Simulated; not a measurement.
**Zr₂C: geometry relaxation**

Zr₂C (9 atoms in the cell), computed with DFT r2SCAN, scalar-relativistic, plane waves, PAW, no spin polarisation.

The structure derives from a Materials Project entry. It belongs to a series of runs on one base structure; here: 6 of 6 Ti sites taken by Zr, cell and atoms relaxed. Figures and captions count atoms from 1; the log counts them from 0 in places.

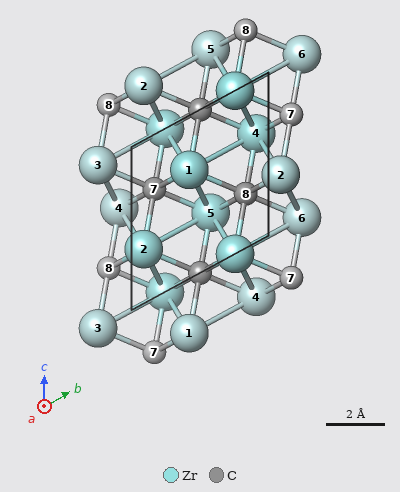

Figure 1. The structure as given in the input (ball-and-stick view of the cell of the calculation, along the a axis; neighbours outside the cell are drawn fainter; atoms are numbered from 1 in the order of the input). An atom can appear more than once, as a periodic image.

## Results in brief

| quantity | value |
| --- | --- |
| outcome | converged |
| space group (tolerance 0.01 Å) | R-3m (166) |
| electrons treated | 84 |
| free energy | −25931.6779 eV |
| Fermi energy | 13.728 eV |
| gap on the k-point mesh | none (metallic) |
| pressure | −0.02 GPa |
| final volume | 156.04 Å³ |
| largest force (length of the vector) at the end | 0.013 eV/Å |
| final cell | a = 5.720 Å, b = 5.784 Å, c = 5.784 Å, α = 60.00°, β = 80.30°, γ = 70.30° |
| hardware | 2 threads of Intel Xeon @ 2.50GHz (Skylake/Cascade Lake), 192 GiB of memory available, shared host |
| wall time | 3.4 min (CPU time 6.5 min) |
| peak memory | 1.6 GiB |

## Input
```yaml
crystal:
  lattice:
    - [0.0, -1.9280563699, 5.3853294056]
    - [0.0, -5.7841691094, -1.0e-10]
    - [5.0092373886, -2.8920845547, -1.0e-10]
  atoms:
    - { symbol: Zr, position: [0.7325235749, 0.4224921417, 0.6666666667] }
    - { symbol: Zr, position: [0.7325235749, 0.0891588084, 0.3333333333] }
    - { symbol: Zr, position: [0.7325235749, 0.755825475, 0.0] }
    - { symbol: Zr, position: [0.2674764251, 0.9108411916, 0.6666666667] }
    - { symbol: Zr, position: [0.2674764251, 0.5775078583, 0.3333333333] }
    - { symbol: Zr, position: [0.2674764251, 0.244174525, 0.0] }
    - { symbol: C, position: [0.5, 0.1666666667, 0.6666666667] }
    - { symbol: C, position: [0.5, 0.8333333333, 0.3333333333] }
    - { symbol: C, position: [0.5, 0.5, 1.0] }
basis:
  ecutwfc: 500
kpoints:
  mp_grid: { grid: [8, 8, 8] }
hamiltonian:
  xc: r2scan
scf:
  occupations: { method: gaussian, width: 0.1 }
output:
  forces: true
  stress: true
  eigenvalues: true
  write_density: true
  write_potential: true
  elf: true
  volumetric_format: npy
relax:
  adjacent_minimum: "off"
  f_tol: 0.015
  max_steps: 60
  cell: { stress_tol: 0.15 }
```

Launch command:
```bash
dft run input.yaml --threads 2 --pin off --max-ram 5120MiB --backend cpu --events-out ev --progress --plain --runs-dir out
```

## Output
```
Engine: dft, x86_64-unknown-linux-gnu
Pseudopotentials: kind: paw
Pseudopotential: Zr, paw, valence charge 12, recommended cutoff 500 eV (meta_gga), Zr.paw
Pseudopotential: C, paw, valence charge 4, recommended cutoff 500 eV (meta_gga), C.paw
Functional definition: r2SCAN
  parameter k0 = 0.174
  parameter k1 = 0.065
  parameter a1 = 4.9479
  exchange = r2scan_x(k0 = k0, k1 = k1, a1 = a1)
  correlation = r2scan_c
Crystal: 9 atoms, lattice volume = 156.036 Å³
Basis set: ecut = 500 eV, 3963 PW (Γ), exchange–correlation on 180×180×180 points (64 copies of the dense FFT grid, shifted against one another)
Bands: 51, of which v1, the nominal top of the filled ones, is band 42 counted from 1 (41 counted from 0)
Symmetry: 12 space group operations
Space group: R-3m (ITA 166), of the structure as read, at distance tolerance 5.4e-5 Å
k-points: 150 of 512
Non-local potential: Zr, projectors of the file, l = 0: 3, l = 1: 2, l = 2: 2, l = 3: 2
Non-local potential: C, projectors of the file, l = 0: 2, l = 1: 2, l = 2: 1
PAW form: soft (Blöchl's): semilocal exchange-correlation on the pseudo side does not see the compensation charge
PAW frozen core: Zr, regenerated for the run's functional (the file was generated under x = pbe(κ = 0.804, μ = 0.2195149727645171), c = pbe(β = 0.06672455060314922))
PAW frozen core: C, regenerated for the run's functional (the file was generated under x = pbe(κ = 0.804, μ = 0.2195149727645171), c = pbe(β = 0.06672455060314922))
PAW one-centre angular grid: Zr, 590 points (default); XC on 160 Gauss nodes
PAW one-centre angular grid: C, 302 points (default); XC on 239 of its mesh's 2573 points in the sphere
Initial density: superposition of atomic densities (neutral atoms: chi_scale 0, normalization atom), corrected by the library's trained network
Initial wavefunctions: pseudopotential atomic-orbital guess
Functional: x = r2scan, c = r2scan; τ floored in thin density (d = 2e-4 eV/Å³)
SCF iter   1: F=—  HF=-25931.521876 eV  |F-HF|=—  |Δ(HF+E_count)|=         —  Δρ=9.73e-3  dr2=1.95e-1  dr2_τ=3.99e-1  ethr=1.77e-3  ⟨swp⟩=5.3  Hψ=29836  notcnv=0
preconditioner: auto → Kerker (q_TF=auto, 2.461 Å⁻¹)  [metal: Δε(μ)=0.011 eV  Ē_g=5.662 eV  σ=0.100 eV  W_gap=0.06  n_scr=38 (ndim 8)  ℏωp=17.8 eV  f_vac=0.000  D(μ)=4.40/eV (n_scr^D=26)]
SCF iter   2: F=—  HF=-25931.682250 eV  |F-HF|=—  |Δ(HF+E_count)|=   1.60e-1  Δρ=5.87e-3  dr2=6.79e-2  dr2_τ=1.75e-3  ethr=2.32e-4  ⟨swp⟩=2.6  Hψ=14909  notcnv=0  defer=343
SCF iter   3: F=—  HF=-25931.678529 eV  |F-HF|=—  |Δ(HF+E_count)|=   3.72e-3  Δρ=1.81e-3  dr2=6.33e-3  dr2_τ=4.02e-4  ethr=8.08e-5  ⟨swp⟩=3.0  Hψ=14291  notcnv=0  defer=343
SCF iter   4: F=—  HF=-25931.678003 eV  |F-HF|=—  |Δ(HF+E_count)|=   5.26e-4  Δρ=6.65e-4  dr2=1.49e-3  dr2_τ=1.87e-4  ethr=7.54e-6  ⟨swp⟩=2.0  Hψ=9977  notcnv=0  defer=343
SCF iter   5: F=—  HF=-25931.677945 eV  |F-HF|=—  |Δ(HF+E_count)|=   5.76e-5  Δρ=2.31e-4  dr2=1.78e-4  dr2_τ=3.33e-6  ethr=1.77e-6  ⟨swp⟩=2.0  Hψ=9337  notcnv=0  defer=343
SCF iter   6: F=—  HF=-25931.677944 eV  |F-HF|=—  |Δ(HF+E_count)|=   1.78e-6  Δρ=7.32e-5  dr2=1.17e-5  dr2_τ=4.18e-7  ethr=2.12e-7  ⟨swp⟩=2.0  Hψ=9544  notcnv=0  defer=343
SCF iter   7: F=—  HF=-25931.677877 eV  |F-HF|=—  |Δ(HF+E_count)|=   6.69e-5  Δρ=2.68e-5  dr2=1.49e-6  dr2_τ=4.47e-8  ethr=1.40e-8  ⟨swp⟩=2.7  Hψ=11670  notcnv=0  defer=343
SCF iter   8: F=-25931.677877 eV  HF=-25931.677877 eV  |F-HF|=1.96e-9  |Δ(HF+E_count)|=   1.24e-7  Δρ=2.57e-6  dr2=1.27e-8  dr2_τ=4.17e-10  ethr=1.19e-10  ⟨swp⟩=12.6  Hψ=55730  notcnv=0
SCF 1 converged in 8 iterations: F = -25931.677877 eV  dr2 = 1.27e-8
  greatest PAW one-centre occupation: 0.989 electrons in one spin orbital (limit 2), on the Zr atom at site 5 (counted from 0), in its partial waves of l = 0
relax step   1: F+E_penalty+E_count = -25931.67787675 eV  Δ(F+E_penalty+E_count) = +0.000e0 eV  max|allowed force component| = 1.338e-2 eV/Å  Δτ_max = 0.0000 Å  P = -0.022 GPa  Ω = 156.036 Å³  (8 SCF iters, dr2 threshold 1.00e-7 eV, accepted)
Initial density: handed on by an earlier stage of this run
Initial wavefunctions: pseudopotential atomic-orbital guess (no wavefunctions were taken with the density)
iter 1 solved again at ethr=2.90e-8 eV; its pass at ethr=3.10e-3 eV (dr2=2.43e-5 eV) is discarded
SCF iter   1: F=—  HF=-25931.677943 eV  |F-HF|=—  |Δ(HF+E_count)|=         —  Δρ=2.71e-6  dr2=1.27e-8  dr2_τ=5.12e-10  ethr=2.90e-8  ⟨swp⟩=4.0  Hψ=52825  notcnv=0
preconditioner: auto → Kerker (q_TF=auto, 2.461 Å⁻¹)  [metal: Δε(μ)=0.003 eV  Ē_g=5.577 eV  σ=0.100 eV  W_gap=0.02  n_scr=38 (ndim 8)  ℏωp=17.8 eV  f_vac=0.000  D(μ)=5.15/eV (n_scr^D=38)]
SCF iter   2: F=—  HF=-25931.677877 eV  |F-HF|=—  |Δ(HF+E_count)|=   6.60e-5  Δρ=1.56e-6  dr2=6.16e-9  dr2_τ=1.89e-10  ethr=1.51e-11  ⟨swp⟩=2.9  Hψ=14800  notcnv=0
SCF iter   3: F=—  HF=-25931.677877 eV  |F-HF|=—  |Δ(HF+E_count)|=  6.11e-10  Δρ=4.78e-7  dr2=8.58e-10  dr2_τ=6.78e-11  ethr=7.33e-12  ⟨swp⟩=2.0  Hψ=10280  notcnv=0
SCF iter   4: F=-25931.677877 eV  HF=-25931.677877 eV  |F-HF|=2.18e-11  |Δ(HF+E_count)|=  5.09e-11  Δρ=1.41e-7  dr2=4.03e-11  dr2_τ=1.19e-11  ethr=1.00e-12  ⟨swp⟩=8.9  Hψ=40548  notcnv=0
SCF 2 converged in 4 iterations: F = -25931.677877 eV  dr2 = 4.03e-11
relax step   2: F+E_penalty+E_count = -25931.67787676 eV  Δ(F+E_penalty+E_count) = -3.012e-9 eV  max|allowed force component| = 1.335e-2 eV/Å  Δτ_max = 0.0000 Å  P = -0.022 GPa  Ω = 156.036 Å³  stress off target by 3.65e-2 GPa  SCF on the basis re-selected at this cell (its energy is not comparable with the rows above)  (4 SCF iters)
```

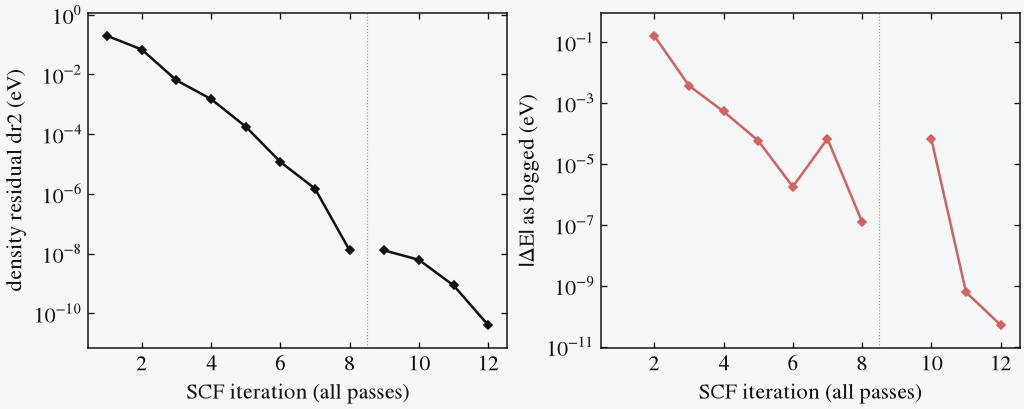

Figure 2. Convergence of the self-consistent field: density residual dr2 and size of the energy change against the SCF iteration. The dotted lines part the SCF passes of the relaxation: geometry steps, rejected trials and re-solves on a re-selected basis. The passes take 8 and 4 iterations.

```
basis re-selected at this cell: Δ(F+E_penalty+E_count) = -3.012e-9 eV, ΔP = +0.000 GPa vs the last step (what re-selecting the basis moved, of the pressure what is left beyond the Pulay correction that the steps carried, after the strain that the cell walked since its last selection, with what the two solves' SCF thresholds leave and, on support functions, any second-order correction that the steps lacked; it is no measure of the basis error at this ecutwfc). This SCF's stress stands 3.65e-2 GPa from its target on what of the cell is left free (relax.cell.stress_tol is 1.50e-1 GPa) and its largest allowed force component is 1.34e-2 eV/Å (relax.f_tol is 1.50e-2 eV/Å): within both
SCF converged after 4 iterations
Free energy (F): -25931.677877 eV
Harris-Foulkes:  -25931.677877 eV  (|F-HF|=2.18e-11)
Internal energy: -25931.652105 eV  (E = F + TS)
E sigma→0 (E₀):  -25931.664991 eV
Entropy (-TS):   -0.025772 eV (-2.864 meV/atom)
Fermi energy:    13.727862 eV
--- Per-component energies (eV) ---
  E_band       = -586.646356
  E_kinetic    = 2261.110203
  E_local      = -4237.220122  (includes V_loc(G=0)·N_el)
  E_nonlocal   = 549.290097
  E_hartree    = 1360.609842
  E_xc         = -1078.963720
  E_vxc        = -1465.107220  (∫ρ·V_xc dr)
  E_paw        = -18124.545662  (= ΣΔE_a)
  E_vpaw       = -500.330207  (= ΣTr[D̂ρ^β])
  E_aug_tail   = 0.000071  (compensation charges beyond the density's cutoff)
  E_vtau       = 84.391364  (kinetic-family band-sum trace: ∫τ·v_τ [+ j·A + Jᵃ·Aᵃ] dr)
  E_ewald      = -6660.870042
  E_core_change = -1.062771  (= ΣΔE_core)
  E_smearing   = -0.025772  (= −TS)
  E_closure    = -0.000000  (closes the sum)
  Σ components = -25931.677877   (vs F -25931.677877, Δ=0.00e0)
--- Forces (eV/Å), atoms counted from 1 ---
  atom   1  Zr    -0.00000000     0.00097469    -0.01335377
  atom   2  Zr    -0.00000000     0.00097469    -0.01335377
  atom   3  Zr    -0.00000000     0.00097469    -0.01335377
  atom   4  Zr     0.00000000    -0.00097469     0.01335377
  atom   5  Zr     0.00000000    -0.00097469     0.01335377
  atom   6  Zr     0.00000000    -0.00097469     0.01335377
  atom   7  C     -0.00000000     0.00000000     0.00000000
  atom   8  C      0.00000000     0.00000000    -0.00000000
  atom   9  C      0.00000000     0.00000000     0.00000000
  max |Σ_I F_I| component: 4.63e-18 eV/Å
--- Stress (GPa, compression-positive) ---
       -0.031200       0.000000       0.000000
        0.000000      -0.035879       0.004887
        0.000000       0.004887       0.001450
  P = ⅓ Tr σ = -0.0219 GPa (-0.219 kbar)
--- Band table (eV; the first three rows and the last of 150) ---
  k-point 0: bands = ["-36.6355", "-36.5103", "-36.4994", "-36.4994", "-36.4994", "-36.4994", "-14.4898", "-14.2601", "-14.2601", "-14.1761", "-14.1761", "-14.1681", "-14.1681", "-13.9560", "-13.9560", "-13.7854", "-13.7854", "-13.7510", "-13.7510", "-13.6931", "-13.6931", "-13.6082", "-13.5902", "-13.5901", "2.3526", "3.2312", "3.2312", "8.6991", "9.8569", "9.8569", "10.0020", "10.0020", "10.7740", "10.7741", "10.9413", "10.9413", "11.3485", "12.6767", "12.6767", "13.2269", "13.2269", "14.1759", "14.1759", "14.6051", "14.6052", "14.9249", "14.9249", "15.0154", "16.6154", "16.6154", "16.6881"]
  k-point 1: bands = ["-36.6308", "-36.5114", "-36.5094", "-36.5084", "-36.4923", "-36.4913", "-14.4767", "-14.3310", "-14.2426", "-14.2354", "-14.1816", "-14.1316", "-14.0904", "-13.9663", "-13.8856", "-13.8259", "-13.7770", "-13.7450", "-13.7249", "-13.7146", "-13.7033", "-13.6217", "-13.6107", "-13.5948", "2.4103", "3.2093", "3.2207", "8.8163", "9.5954", "9.7100", "10.0495", "10.3201", "10.3754", "10.8064", "10.8712", "10.9604", "11.7171", "12.5636", "12.6238", "13.1648", "13.2555", "14.0870", "14.3284", "14.4455", "14.5282", "14.6723", "15.0703", "15.3936", "16.2308", "16.5178", "16.6252"]
  k-point 2: bands = ["-36.6175", "-36.5285", "-36.5189", "-36.5034", "-36.4887", "-36.4868", "-14.4398", "-14.3917", "-14.2967", "-14.2662", "-14.1276", "-14.1242", "-13.9962", "-13.9008", "-13.8520", "-13.8454", "-13.8058", "-13.7497", "-13.7462", "-13.7154", "-13.6900", "-13.6794", "-13.6299", "-13.6038", "2.5634", "3.1647", "3.1752", "9.1404", "9.1819", "9.5556", "9.8683", "10.3294", "10.5348", "10.7468", "10.8771", "10.9391", "12.1298", "12.3067", "12.4384", "13.0771", "13.4112", "13.7284", "14.0697", "14.5321", "14.6202", "14.7847", "15.2112", "15.6325", "15.9719", "16.5043", "16.6533"]
  k-point 149: bands = ["-36.5713", "-36.5394", "-36.5394", "-36.5098", "-36.4923", "-36.4923", "-14.3710", "-14.3710", "-14.2955", "-14.2804", "-14.2804", "-14.0180", "-13.9052", "-13.9052", "-13.8680", "-13.8442", "-13.8442", "-13.7666", "-13.7199", "-13.6987", "-13.6987", "-13.6710", "-13.6710", "-13.6531", "2.8990", "3.0805", "3.0805", "8.9489", "8.9489", "9.5758", "10.0274", "10.7210", "10.7210", "10.7425", "10.7425", "10.9918", "11.8450", "12.1428", "12.1428", "12.8572", "12.8572", "12.9246", "13.9274", "14.4341", "14.4341", "15.9035", "15.9035", "15.9076", "16.0938", "16.8376", "17.1161"]
--- Relaxed structure (1 steps of the walk, 1 accepted, 1 SCFs on fresh bases) ---
  F+E_penalty+E_count = -25931.67787676 eV   max|allowed force component| = 1.335e-2 eV/Å   (the final SCF, on the basis selected at the relaxed cell)
  cell:  # Å, volume = 156.0360 Å³
    - [2.6876984067277707e-11, -1.9280563699, 5.3853294056]
    - [7.771034278265703e-27, -5.7841691094, -1.0e-10]
    - [5.0092373886, -2.8920845547, -7.50000077355007e-11]
  atoms:
    - { symbol: Zr, position: [0.7325235749, 0.4224921417, 0.6666666666666666] }
    - { symbol: Zr, position: [0.7325235749, 0.08915880836666654, 0.3333333333333333] }
    - { symbol: Zr, position: [0.7325235749, 0.7558254750333333, -8.077935669463161e-28] }
    - { symbol: Zr, position: [0.2674764251000001, 0.9108411916333334, 0.6666666666666665] }
    - { symbol: Zr, position: [0.2674764251000001, 0.5775078583, 0.3333333333333333] }
    - { symbol: Zr, position: [0.2674764251000001, 0.24417452496666664, -4.0389678347315804e-28] }
    - { symbol: C, position: [0.5, 0.1666666666666666, 0.6666666666666666] }
    - { symbol: C, position: [0.5, 0.8333333333333331, 0.3333333333333333] }
    - { symbol: C, position: [0.5, 0.4999999999999999, 0.9999999999999998] }
```

## Trajectory as extended XYZ (Å, eV, eV/Å), 2 frames, from step=1 to step=2
```
9
Lattice="0.0000 -1.9281 5.3853 0.0000 -5.7842 0.0000 5.0092 -2.8921 0.0000" Properties=species:S:1:pos:R:3:forces:R:3 step=1 energy=-25931.67788 pressure_GPa=-0.02
Zr    3.3395   -5.7842    3.9449    0.0000   0.0010  -0.0134
Zr    1.6697   -2.8921    3.9449    0.0000   0.0010  -0.0134
Zr    0.0000   -5.7842    3.9449    0.0000   0.0010  -0.0134
Zr    3.3395   -7.7122    1.4404    0.0000  -0.0010   0.0134
Zr    1.6697   -4.8201    1.4404    0.0000  -0.0010   0.0134
Zr    0.0000   -1.9281    1.4404    0.0000  -0.0010   0.0134
C     3.3395   -3.8561    2.6927    0.0000   0.0000   0.0000
C     1.6697   -6.7482    2.6927    0.0000   0.0000   0.0000
C     5.0092   -6.7482    2.6927    0.0000   0.0000   0.0000
9
Lattice="0.0000 -1.9281 5.3853 0.0000 -5.7842 0.0000 5.0092 -2.8921 0.0000" Properties=species:S:1:pos:R:3:forces:R:3 step=2 energy=-25931.67788 pressure_GPa=-0.02
Zr    3.3395   -5.7842    3.9449    0.0000   0.0010  -0.0134
Zr    1.6697   -2.8921    3.9449    0.0000   0.0010  -0.0134
Zr    0.0000   -5.7842    3.9449    0.0000   0.0010  -0.0134
Zr    3.3395   -7.7122    1.4404    0.0000  -0.0010   0.0134
Zr    1.6697   -4.8201    1.4404    0.0000  -0.0010   0.0134
Zr    0.0000   -1.9281    1.4404    0.0000  -0.0010   0.0134
C     3.3395   -3.8561    2.6927    0.0000   0.0000   0.0000
C     1.6697   -6.7482    2.6927    0.0000   0.0000   0.0000
C     5.0092   -6.7482    2.6927    0.0000   0.0000   0.0000
```

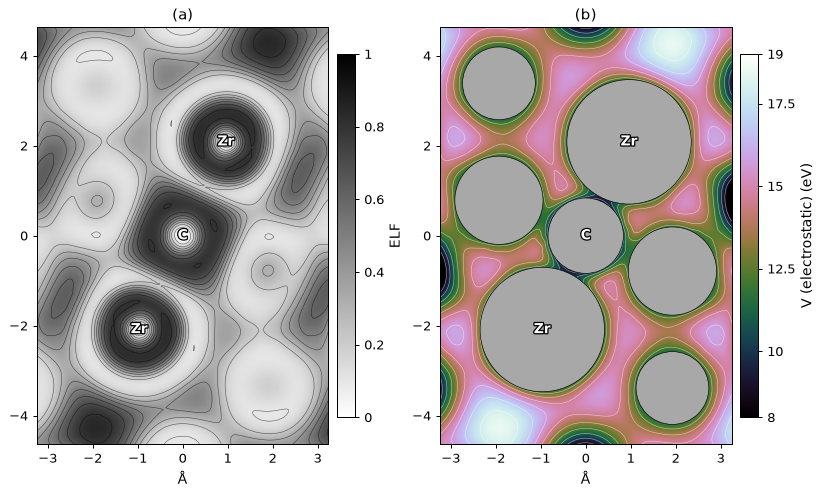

Figure 3. (a) ELF; (b) electrostatic potential (local pseudopotential plus Hartree) felt by an electron on the (11̄0) plane of the calculation cell. Grey discs, where drawn, cover atomic cores. Zr–C (2.30 Å): the ELF is about 0.20 at the midpoint; no shared pair; the contact is polar.  The strong features right at Zr lie inside the PAW spheres (semicore, d or f shells) and say nothing about bonding. Outside the cores the potential energy rises away from the atoms and is highest about 2.4 Å from the nearest atoms; outside the discs it spans about 10 eV, and its zero is arbitrary. The plotted fields are those of the smooth pseudo-waves, so they aren't physical inside the PAW spheres.

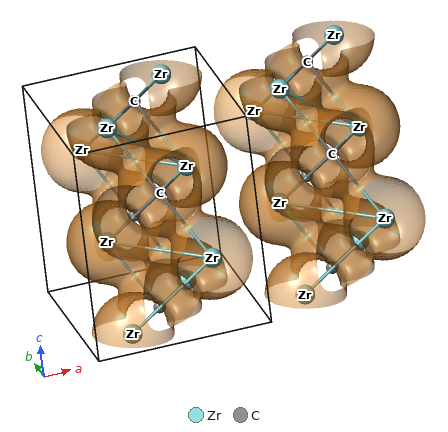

Figure 4. Isosurface of the valence charge density (pseudo) at 0.3 e/Å³ (orange), seen slightly off an axis. Sticks mark near contacts. The outline is the calculation cell. At this value the density is joined into sheets; it holds about 80 % of the electrons treated as valence (semicore included). It is pinched off along the Zr–Zr (3.16 Å) contacts. On the grid the lowest density along these lines, outside the cores, is 0.48 e/Å³ (Zr–C, 2.30 Å) and 0.19 e/Å³ (Zr–Zr, 3.16 Å).
